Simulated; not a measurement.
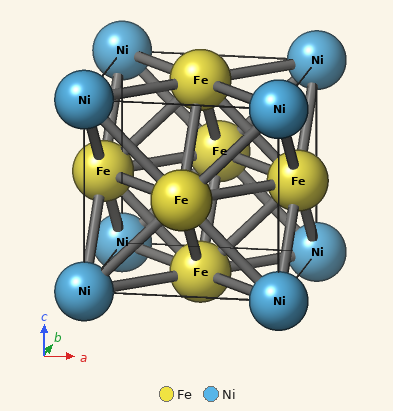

Crystal structure, ball-and-stick style, seen slightly off an axis. The wireframe shows the conventional unit cell. Cell: a = 3.59 Å, b = 3.59 Å, c = 3.59 Å, α = 90.00°, β = 90.00°, γ = 90.00°.

It goes back to a structure listed in the Materials Project. Earlier steps of the study may have refined or changed the cell and positions. It was run through an electronic-structure code as a DFT input.

> Give a description of the structure.

The solid is Fe3Ni. The symmetry is that of Pm-3m (No. 221), on a primitive cubic lattice. It adopts the structure known as Cu₃Au (L1₂) type. The cell comprises 1 formula unit: 3 Fe, 1 Ni. Fe is linked to eight Fe and four Ni in a cuboctahedral arrangement (about 2.5 Å to Fe, 2.5 Å to Ni). The Ni atoms are each bonded to twelve Fe in a cuboctahedral arrangement at about 2.5 Å. The bonds build a three-dimensional framework.

Level of theory and settings: unnamed code, DFT PBE, scalar-relativistic, plane waves, PAW, a kinetic-energy cutoff of 420 eV, a 12×12×12 k-point mesh, Gaussian smearing of 0.1 eV, collinear spins.

> Which atoms carry magnetic moments in this run, and how do they order?

The state reached is ferromagnetic. Sizes: Fe 2.6 μB and Ni 0.7 μB; net moment 8.2 μB in the run's cell of 4 atoms.

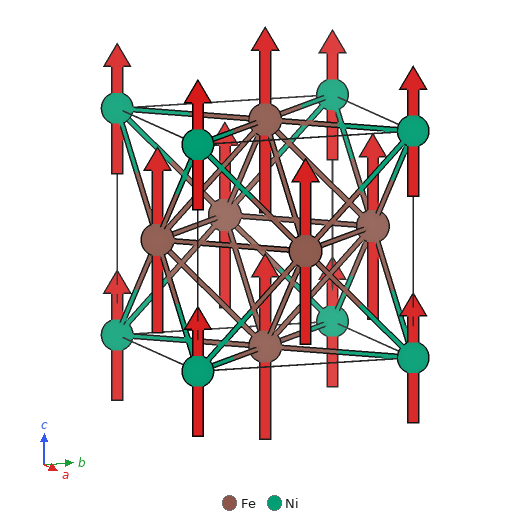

Site moments above 0.25 μB as arrows, small induced ones on non-metal atoms left out (red along the largest or up, blue against, purple across). The run's cell of 4 atoms is drawn.

> Classify it as metallic or gapped, with the value.

A metal: bands cross the Fermi level.

> What charge does Bader's analysis assign to each element?

Fe +0.12 e; Ni -0.37 e.

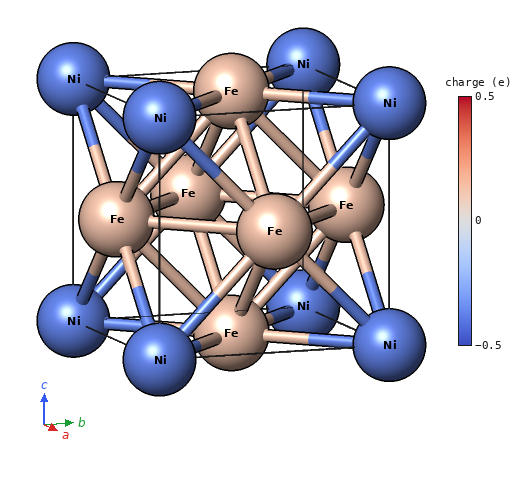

The atoms coloured by those charges. The run's cell of 4 atoms is drawn.

> Has the structure come to rest?

Yes. All forces vanish to within 0.01 eV/Å. The pressure is 0.0 GPa, close to zero.

The run behind this (4 atoms in its input, 2 SCF iterations) took 29 s on one thread of AMD EPYC 9R45 (Zen 5). Launch command: `dft run input.yaml --threads 1 --pin off --max-ram 2560MiB --backend cpu --events-out ev --progress --plain --runs-dir out`. The host was shared, and the program was a development build.
